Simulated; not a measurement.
# Nudged elastic band, with input and output: W$_{8}$Si$_{16}$O (part 1 of 3)

- system: W$_{8}$Si$_{16}$O (defect cell, 25 atoms in the cell)
- method: DFT PBE, scalar-relativistic, plane waves, PAW, no spin polarisation

The structure derives from an entry of the Crystallography Open Database. It belongs to a series of runs on one base structure; here: climbing-image band for the jump of O by 1.04 A. Figures and captions count atoms from 1; the log counts them from 0 in places.

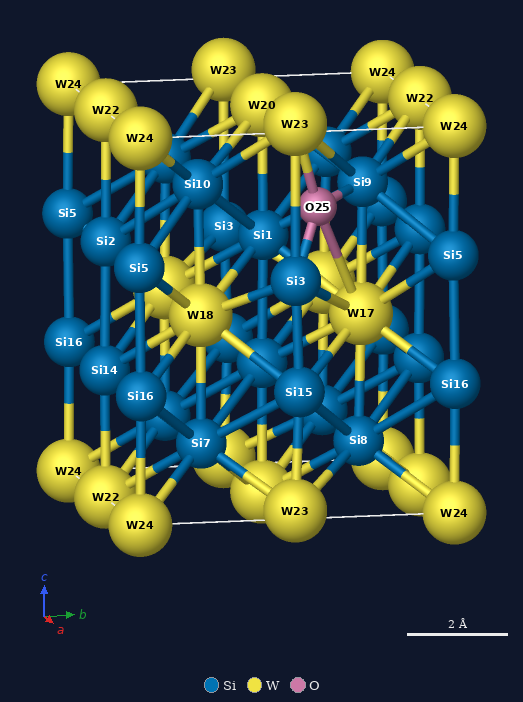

The structure as given in the input (ball-and-stick view of the cell of the calculation, seen slightly off an axis; atoms are numbered from 1 in the order of the input). An atom can appear more than once, as a periodic image.

## Input file
```yaml
crystal:
  lattice:
    - [0.0, -6.4579906303, 0.0]
    - [-6.4579906303, 0.0, 0.0]
    - [0.0, 0.0, -7.866827823]
  atoms:
    - { symbol: Si, position: [0.5042603531, 0.5027221031, 0.6654366319] }
    - { symbol: Si, position: [0.4962336228, 0.0037815634, 0.6629516944] }
    - { symbol: Si, position: [0.0084144277, 0.4915181108, 0.6171722516] }
    - { symbol: Si, position: [0.2518341385, 0.2481904495, 0.1702063449] }
    - { symbol: Si, position: [-0.0026904033, -0.0043241942, 0.6654386486] }
    - { symbol: Si, position: [0.2507692677, 0.7488359289, 0.1684898282] }
    - { symbol: Si, position: [0.7511203032, 0.2492262013, 0.1685424413] }
    - { symbol: Si, position: [0.7493161537, 0.7506607336, 0.1593293589] }
    - { symbol: Si, position: [0.732919083, 0.7670683523, 0.8260103068] }
    - { symbol: Si, position: [0.7402750252, 0.2406648456, 0.8372081221] }
    - { symbol: Si, position: [0.2593724973, 0.7598242225, 0.8371441786] }
    - { symbol: Si, position: [0.4990766034, 0.5001226563, 0.3335794201] }
    - { symbol: Si, position: [0.2500897966, 0.2498773437, 0.8357909525] }
    - { symbol: Si, position: [0.5007695522, -0.0008230474, 0.3303726018] }
    - { symbol: Si, position: [-0.0064609875, 0.5064295054, 0.3269755708] }
    - { symbol: Si, position: [0.9998240258, 1.0009661172, 0.333587476] }
    - { symbol: W, position: [0.7396914121, 0.76031593, 0.4868696302] }
    - { symbol: W, position: [0.7468889836, 0.248369006, 0.4995311093] }
    - { symbol: W, position: [0.2516351062, 0.753083884, 0.4994844332] }
    - { symbol: W, position: [0.5015000863, 0.5001507617, -1.10374e-05] }
    - { symbol: W, position: [0.2543541539, 0.2456349588, 0.5021888124] }
    - { symbol: W, position: [0.4963969321, 0.0036383321, 0.0021578412] }
    - { symbol: W, position: [0.0105385226, 0.4892786354, 0.0230764217] }
    - { symbol: W, position: [-8.97966e-05, 0.9984121519, 1.0000592778] }
    - { symbol: O, position: [-0.0802612775, 0.5805359258, 0.793869106] }
basis:
  ecutwfc: 420
  xc_grid: 2
kpoints:
  mp_grid: { grid: [4, 4, 3], shift: [0.5, 0.5, 0.0] }
hamiltonian:
  xc: pbe
scf:
  occupations: { method: gaussian, width: 0.1 }
output:
  forces: true
neb:
  images: 5
  f_tol: 0.05
  max_iterations: 70
  order_check: false
  final_atoms:
    - { symbol: Si, position: [0.5042603531, 0.4972778969, 0.6654366319] }
    - { symbol: Si, position: [0.4962336228, -0.0037815634, 0.6629516944] }
    - { symbol: Si, position: [0.0084144277, 0.5084818892, 0.6171722516] }
    - { symbol: Si, position: [0.2507692677, 0.2511640711, 0.1684898282] }
    - { symbol: Si, position: [-0.0026904033, 0.0043241942, 0.6654386486] }
    - { symbol: Si, position: [0.2518341385, 0.7518095505, 0.1702063449] }
    - { symbol: Si, position: [0.7493161537, 0.2493392664, 0.1593293589] }
    - { symbol: Si, position: [0.7511203032, 0.7507737987, 0.1685424413] }
    - { symbol: Si, position: [0.7402750252, 0.7593351544, 0.8372081221] }
    - { symbol: Si, position: [0.732919083, 0.2329316477, 0.8260103068] }
    - { symbol: Si, position: [0.2500897966, 0.7501226563, 0.8357909525] }
    - { symbol: Si, position: [0.4990766034, 0.4998773437, 0.3335794201] }
    - { symbol: Si, position: [0.2593724973, 0.2401757775, 0.8371441786] }
    - { symbol: Si, position: [0.5007695522, 0.0008230474, 0.3303726018] }
    - { symbol: Si, position: [-0.0064609875, 0.4935704946, 0.3269755708] }
    - { symbol: Si, position: [0.9998240258, 0.9990338828, 0.333587476] }
    - { symbol: W, position: [0.7468889836, 0.751630994, 0.4995311093] }
    - { symbol: W, position: [0.7396914121, 0.23968407, 0.4868696302] }
    - { symbol: W, position: [0.2543541539, 0.7543650412, 0.5021888124] }
    - { symbol: W, position: [0.5015000863, 0.4998492383, -1.10374e-05] }
    - { symbol: W, position: [0.2516351062, 0.246916116, 0.4994844332] }
    - { symbol: W, position: [0.4963969321, -0.0036383321, 0.0021578412] }
    - { symbol: W, position: [0.0105385226, 0.5107213646, 0.0230764217] }
    - { symbol: W, position: [-8.97966e-05, 1.0015878481, 1.0000592778] }
    - { symbol: O, position: [-0.0802612775, 0.4194640742, 0.793869106] }
```

Launched with:
```bash
dft run input.yaml --threads 4 --pin off --max-ram 10240MiB --backend cpu --events-out ev --progress --plain --runs-dir out
```

## What the program printed
```
Warning: neb: disabling space-group detection — the band's intermediate images generally break the endpoint symmetry, so no spatial operation reduces the k-mesh or symmetrises the density, except that a semilocal band can use its path's symmetry ahead of convergence; time reversal is kept, so that k and −k are solved as one point where they differ and the mesh holds both, and exact exchange and, on two spinor components, a DFT+U term hold to it where the run has them: on two components no moment then forms, and a state that bears one, which a typed moment (crystal.atoms[].spin; refused beside efield: under a hybrid functional) reaches, can lie lower, under hf by electronvolts; crystal.symmetry.detect: false (a key that needs symmetry detection or time reversal refuses this as the deck is read) with time_reversal: false beside it drops time reversal too
Engine: dft, x86_64-unknown-linux-gnu
Pseudopotentials: kind: paw
Pseudopotential: Si, paw, valence charge 4, recommended cutoff 420 eV (normal), Si.paw
Pseudopotential: W, paw, valence charge 14, recommended cutoff 420 eV (normal), W.paw
Pseudopotential: O, paw, valence charge 6, recommended cutoff 420 eV (normal), O.paw
Functional definition: PBE
  parameter kappa = 0.804
  parameter beta = 0.06672455060314922
  exchange = pbe_x(kappa = kappa, mu = beta*pi^2/3)
  correlation = pbe_c(beta = beta)
parallel-image band execution: 4 concurrent image workers
NEB image 0
Crystal: 25 atoms, lattice volume = 328.091 Å³
Basis set: ecut = 420 eV, 6383 PW (Γ), exchange–correlation on 90×90×108 points (8 copies of the dense FFT grid, shifted against one another)
Bands: 116, of which v1, the nominal top of the filled ones, is band 91 counted from 1 (90 counted from 0)
Symmetry: 1 space group operations
k-points: 24 of 48 (time reversal used)
Non-local potential: Si, projectors of the file, l = 0: 2, l = 1: 2, l = 2: 2
Non-local potential: W, projectors of the file, l = 0: 3, l = 1: 2, l = 2: 2, l = 3: 1
Non-local potential: O, projectors of the file, l = 0: 2, l = 1: 2, l = 2: 1
PAW form: soft (Blöchl's): semilocal exchange-correlation on the pseudo side does not see the compensation charge
PAW one-centre angular grid: Si, 110 points (default); XC on 64 Gauss nodes
PAW one-centre angular grid: W, 590 points (default); XC on 64 Gauss nodes
PAW one-centre angular grid: O, 110 points (default); XC on 64 Gauss nodes
Initial density: superposition of atomic densities (neutral atoms: chi_scale 0, normalization atom), corrected by the library's trained network
Initial wavefunctions: pseudopotential atomic-orbital guess
Functional: x = pbe(κ = 0.804, μ = 0.2195149727645171), c = pbe(β = 0.06672455060314922)
SCF iter   1: F=—  HF=-93822.937263 eV  |F-HF|=—  |Δ(HF+E_count)|=         —  Δρ=5.99e-3  dr2=1.30e-1  ethr=1.77e-3  ⟨swp⟩=7.2  Hψ=12743  notcnv=0  defer=8
preconditioner: auto → Kerker (q_TF=auto, 2.473 Å⁻¹)  [metal: Δε(μ)=0.003 eV  Ē_g=7.686 eV  σ=0.100 eV  W_gap=0.02  n_scr=82 (ndim 8)  ℏωp=22.1 eV  f_vac=0.000  D(μ)=4.63/eV (n_scr^D=28)]
SCF iter   2: F=—  HF=-93822.917800 eV  |F-HF|=—  |Δ(HF+E_count)|=   1.95e-2  Δρ=3.03e-3  dr2=3.55e-2  ethr=7.17e-5  ⟨swp⟩=2.0  Hψ=4560  notcnv=0  defer=10
SCF iter   3: F=—  HF=-93822.912463 eV  |F-HF|=—  |Δ(HF+E_count)|=   5.34e-3  Δρ=7.13e-4  dr2=2.80e-3  ethr=1.95e-5  ⟨swp⟩=2.0  Hψ=3428  notcnv=0  defer=10
SCF iter   4: F=—  HF=-93822.911828 eV  |F-HF|=—  |Δ(HF+E_count)|=   6.36e-4  Δρ=1.57e-4  dr2=1.00e-4  ethr=1.54e-6  ⟨swp⟩=2.1  Hψ=3668  notcnv=0  defer=10
SCF iter   5: F=—  HF=-93822.911819 eV  |F-HF|=—  |Δ(HF+E_count)|=   8.62e-6  Δρ=3.42e-5  dr2=4.66e-6  ethr=5.50e-8  ⟨swp⟩=2.0  Hψ=3993  notcnv=0  defer=10
SCF iter   6: F=—  HF=-93822.911794 eV  |F-HF|=—  |Δ(HF+E_count)|=   2.46e-5  Δρ=8.19e-6  dr2=4.44e-7  ethr=2.56e-9  ⟨swp⟩=2.1  Hψ=3849  notcnv=0  defer=10
SCF iter   7: F=-93822.911794 eV  HF=-93822.911794 eV  |F-HF|=1.79e-8  |Δ(HF+E_count)|=   5.96e-8  Δρ=1.81e-6  dr2=2.41e-8  ethr=5.49e-11  ⟨swp⟩=4.1  Hψ=8512  notcnv=0
SCF 1 converged in 7 iterations: F = -93822.911794 eV  dr2 = 2.41e-8
  greatest PAW one-centre occupation: 0.999 electrons in one spin orbital (limit 2), on the W atom at site 19 (counted from 0), in its partial waves of l = 0
NSCF: frozen V_eff on 24 k-points
NEB image 6
SCF iter   1: F=—  HF=-93822.937369 eV  |F-HF|=—  |Δ(HF+E_count)|=         —  Δρ=5.99e-3  dr2=1.30e-1  ethr=1.77e-3  ⟨swp⟩=7.1  Hψ=12740  notcnv=0  defer=8
SCF iter   2: F=—  HF=-93822.917812 eV  |F-HF|=—  |Δ(HF+E_count)|=   1.96e-2  Δρ=3.03e-3  dr2=3.56e-2  ethr=7.17e-5  ⟨swp⟩=2.0  Hψ=4560  notcnv=0  defer=10
SCF iter   3: F=—  HF=-93822.912460 eV  |F-HF|=—  |Δ(HF+E_count)|=   5.35e-3  Δρ=7.12e-4  dr2=2.79e-3  ethr=1.95e-5  ⟨swp⟩=2.0  Hψ=3426  notcnv=0  defer=10
SCF iter   4: F=—  HF=-93822.911828 eV  |F-HF|=—  |Δ(HF+E_count)|=   6.33e-4  Δρ=1.57e-4  dr2=1.00e-4  ethr=1.53e-6  ⟨swp⟩=2.2  Hψ=3653  notcnv=0  defer=10
SCF iter   5: F=—  HF=-93822.911824 eV  |F-HF|=—  |Δ(HF+E_count)|=   4.16e-6  Δρ=3.44e-5  dr2=4.70e-6  ethr=5.52e-8  ⟨swp⟩=2.0  Hψ=3897  notcnv=0  defer=10
SCF iter   6: F=—  HF=-93822.911794 eV  |F-HF|=—  |Δ(HF+E_count)|=   2.90e-5  Δρ=8.24e-6  dr2=4.50e-7  ethr=2.58e-9  ⟨swp⟩=2.1  Hψ=3873  notcnv=0  defer=10
SCF iter   7: F=-93822.911794 eV  HF=-93822.911794 eV  |F-HF|=1.83e-8  |Δ(HF+E_count)|=   6.01e-8  Δρ=1.81e-6  dr2=2.46e-8  ethr=5.49e-11  ⟨swp⟩=4.2  Hψ=8517  notcnv=0
SCF 2 converged in 7 iterations: F = -93822.911794 eV  dr2 = 2.46e-8
[... from here on the iterations of each SCF are left out, up to the last one ...]
NSCF: frozen V_eff on 24 k-points
NEB end point (image 0): max|allowed force component| = 1.237e-2 eV/Å (the criterion of neb.relax_end_points is 1.000e-2)
NEB end point (image 6): max|allowed force component| = 1.237e-2 eV/Å (the criterion of neb.relax_end_points is 1.000e-2)
NEB image 1
preconditioner: auto → Kerker (q_TF=auto, 2.473 Å⁻¹)  [metal: Δε(μ)=0.018 eV  Ē_g=7.698 eV  σ=0.100 eV  W_gap=0.10  n_scr=82 (ndim 8)  ℏωp=22.1 eV  f_vac=0.000  D(μ)=4.36/eV (n_scr^D=18)]
SCF 3 converged in 8 iterations: F = -93822.761196 eV  dr2 = 1.12e-8
NEB image 2
preconditioner: auto → Kerker (q_TF=auto, 2.473 Å⁻¹)  [metal: Δε(μ)=0.069 eV  Ē_g=7.704 eV  σ=0.100 eV  W_gap=0.37  n_scr=82 (ndim 8)  ℏωp=22.1 eV  f_vac=0.000  D(μ)=3.30/eV (n_scr^D=14)]
SCF 4 converged in 8 iterations: F = -93822.509195 eV  dr2 = 1.23e-8
NEB image 3
preconditioner: auto → Kerker (q_TF=auto, 2.473 Å⁻¹)  [metal: Δε(μ)=0.083 eV  Ē_g=7.707 eV  σ=0.100 eV  W_gap=0.43  n_scr=82 (ndim 8)  ℏωp=22.1 eV  f_vac=0.000  D(μ)=2.70/eV (n_scr^D=6)]
SCF 5 converged in 8 iterations: F = -93822.395221 eV  dr2 = 1.54e-8
NEB image 4
SCF 6 converged in 8 iterations: F = -93822.509195 eV  dr2 = 1.22e-8
NEB image 5
SCF 7 converged in 8 iterations: F = -93822.761196 eV  dr2 = 1.09e-8
NEB iter   1: max|band force component| = 4.501e0 eV/Å  barrier→ = 0.5166 eV  barrier← = 0.5166 eV  Δτ_max = 0.0796 Å  (54 SCF iters)
NEB image 1
Initial density: handed on by an earlier stage of this run
Initial wavefunctions: those handed on with the density
preconditioner: auto → Kerker (q_TF=auto, 2.473 Å⁻¹)  [metal: Δε(μ)=0.045 eV  Ē_g=7.683 eV  σ=0.100 eV  W_gap=0.25  n_scr=82 (ndim 8)  ℏωp=22.1 eV  f_vac=0.000  D(μ)=3.83/eV (n_scr^D=18)]
SCF 8 converged in 7 iterations: F = -93822.835727 eV  dr2 = 1.32e-8
NEB image 2
preconditioner: auto → Resta (q_TF=auto, 2.473 Å⁻¹)  ε∞=8.8  [insulator: Δε(μ)=0.120 eV  Ē_g=7.975 eV  σ=0.100 eV  W_gap=0.60  n_scr=82 (ndim 8)  ℏωp=22.3 eV  f_vac=0.000  D(μ)=2.45/eV (n_scr^D=6)  ε∞_Penn≈8.8]
SCF 9 converged in 6 iterations: F = -93822.708766 eV  dr2 = 7.78e-9
NEB image 3
preconditioner: auto → Resta (q_TF=auto, 2.473 Å⁻¹)  ε∞=8.8  [insulator: Δε(μ)=0.146 eV  Ē_g=7.977 eV  σ=0.100 eV  W_gap=0.69  n_scr=82 (ndim 8)  ℏωp=22.3 eV  f_vac=0.000  D(μ)=1.86/eV (n_scr^D=6)  ε∞_Penn≈8.8]
SCF 10 converged in 6 iterations: F = -93822.648649 eV  dr2 = 1.02e-8
NEB image 4
SCF 11 converged in 6 iterations: F = -93822.708766 eV  dr2 = 7.78e-9
NEB image 5
SCF 12 converged in 7 iterations: F = -93822.835727 eV  dr2 = 1.32e-8
NEB iter   2: max|band force component| = 2.127e0 eV/Å  barrier→ = 0.2631 eV  barrier← = 0.2631 eV  Δτ_max = 0.0560 Å  (32 SCF iters)
[... from here on the SCF iterations and repeated set-up lines of each step are left out, up to the last step ...]
NEB image 1
SCF 13 converged in 7 iterations: F = -93822.875268 eV  dr2 = 3.81e-8
NEB image 2
SCF 14 converged in 7 iterations: F = -93822.809775 eV  dr2 = 6.19e-8
NEB image 3
SCF 15 converged in 6 iterations: F = -93822.773226 eV  dr2 = 1.91e-8
NEB image 4
SCF 16 converged in 7 iterations: F = -93822.809775 eV  dr2 = 6.17e-8
NEB image 5
SCF 17 converged in 7 iterations: F = -93822.875268 eV  dr2 = 3.83e-8
NEB iter   3: max|band force component| = 7.948e-1 eV/Å  barrier→ = 0.1386 eV  barrier← = 0.1386 eV  Δτ_max = 0.0690 Å  (34 SCF iters)
NEB image 1
SCF 18 converged in 7 iterations: F = -93822.887648 eV  dr2 = 1.71e-8
NEB image 2
SCF 19 converged in 7 iterations: F = -93822.851494 eV  dr2 = 6.01e-8
NEB image 3
SCF 20 converged in 6 iterations: F = -93822.836116 eV  dr2 = 1.12e-8
NEB image 4
SCF 21 converged in 7 iterations: F = -93822.851494 eV  dr2 = 6.04e-8
NEB image 5
SCF 22 converged in 7 iterations: F = -93822.887648 eV  dr2 = 1.71e-8
NEB iter   4: max|band force component| = 4.052e-1 eV/Å  barrier→ = 0.0757 eV  barrier← = 0.0757 eV  CI = image 3  Δτ_max = 0.0240 Å  (34 SCF iters)
NEB image 1
SCF 23 converged in 6 iterations: F = -93822.891490 eV  dr2 = 4.45e-8
NEB image 2
SCF 24 converged in 6 iterations: F = -93822.862096 eV  dr2 = 5.57e-8
NEB image 3
SCF 25 converged in 6 iterations: F = -93822.850378 eV  dr2 = 3.95e-9
NEB image 4
SCF 26 converged in 6 iterations: F = -93822.862096 eV  dr2 = 5.51e-8
NEB image 5
SCF 27 converged in 6 iterations: F = -93822.891490 eV  dr2 = 4.34e-8
NEB iter   5: max|band force component| = 2.739e-1 eV/Å  barrier→ = 0.0614 eV  barrier← = 0.0614 eV  CI = image 3  Δτ_max = 0.0243 Å  (30 SCF iters)
NEB image 1
SCF 28 converged in 6 iterations: F = -93822.894266 eV  dr2 = 8.19e-8
NEB image 2
SCF 29 converged in 7 iterations: F = -93822.866907 eV  dr2 = 1.32e-8
NEB image 3
SCF 30 converged in 6 iterations: F = -93822.854865 eV  dr2 = 5.37e-10
NEB image 4
SCF 31 converged in 7 iterations: F = -93822.866907 eV  dr2 = 1.32e-8
NEB image 5
SCF 32 converged in 6 iterations: F = -93822.894266 eV  dr2 = 8.18e-8
NEB iter   6: max|band force component| = 1.143e-1 eV/Å  barrier→ = 0.0569 eV  barrier← = 0.0569 eV  CI = image 3  Δτ_max = 0.0109 Å  (32 SCF iters)
NEB image 1
preconditioner: auto → Kerker (q_TF=auto, 2.473 Å⁻¹)  [metal: Δε(μ)=0.021 eV  Ē_g=7.681 eV  σ=0.100 eV  W_gap=0.12  n_scr=82 (ndim 8)  ℏωp=22.1 eV  f_vac=0.000  D(μ)=4.67/eV (n_scr^D=28)]
SCF 33 converged in 6 iterations: F = -93822.894696 eV  dr2 = 1.49e-8
```

Run time: the PBE path search behind this (25 atoms in its input) took 18 min (wall time) on 4 threads of virtual AMD Turin (Zen 5), with a peak memory of 4 GiB. The host was shared with other jobs. The program was a development build.
